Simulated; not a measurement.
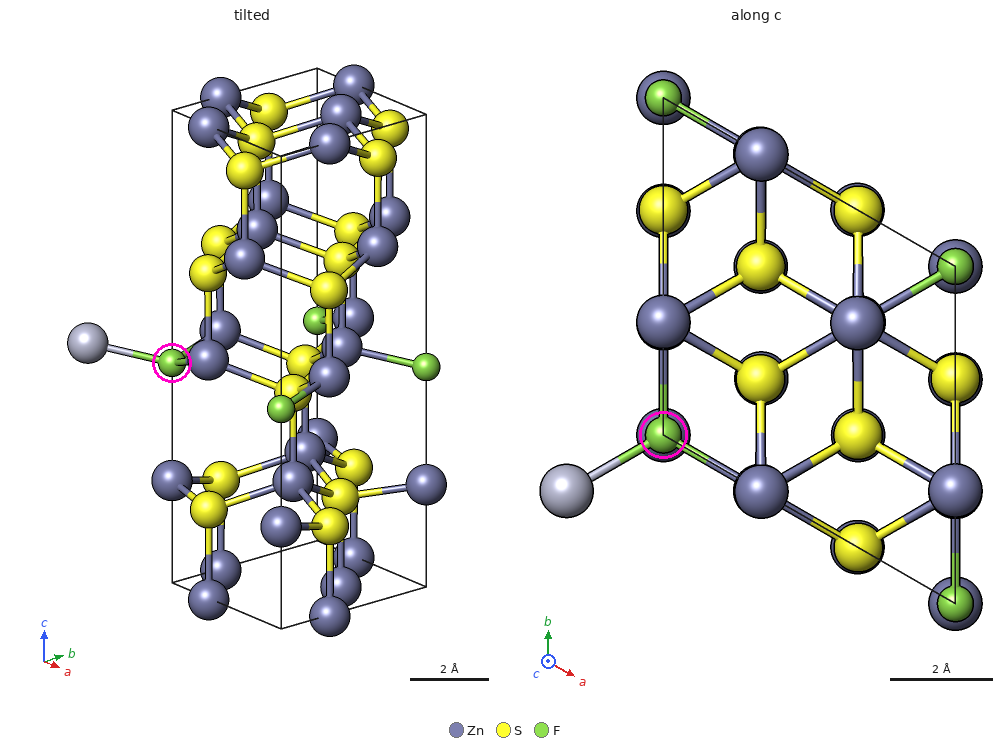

View slightly off an axis and along the c axis, drawn as a ball-and-stick model. Lines trace the edges of the conventional unit cell. The neighbours of the ringed atom that lie outside the box are added in fainter colours.

Sticks mark F–Zn up to 2.33 Å, S–Zn up to 2.92 Å (cut-off distances).

### Determine the stoichiometry.

Zn12S11F. The cell holds 12 Zn, 11 S, 1 F, counting shared atoms by their share.

### Give the element and the coordination of the marked atom.

It is the only fluorine atom in the cell, bonded to three Zn at about 2.2 Å.

### Lattice type?

Primitive hexagonal lattice; the crystal system is trigonal.

### What is S bonded to?

Four Zn in a distorted tetrahedral arrangement at about 2.3 to 2.4 Å.

### What extended units do the bonds make?

The bonds build a three-dimensional framework.

The structure was taken from a structure as deposited in the Crystallography Open Database, repeated into a supercell with a point defect put in. The atoms were relaxed in a fixed cell with the program, DFT, PBE, plane-wave PAW, scalar-relativistic.

Run time: the run behind this (24 atoms in its input) took 6.4 min of wall time on one thread of Arm Neoverse V2, with a peak memory of 0.95 GiB. The command was `dft run input.yaml --threads 1 --pin off --max-ram 3072MiB --backend cpu --events-out ev --progress --plain --runs-dir out`. The host was shared, so the time is rough. The program was a development build.
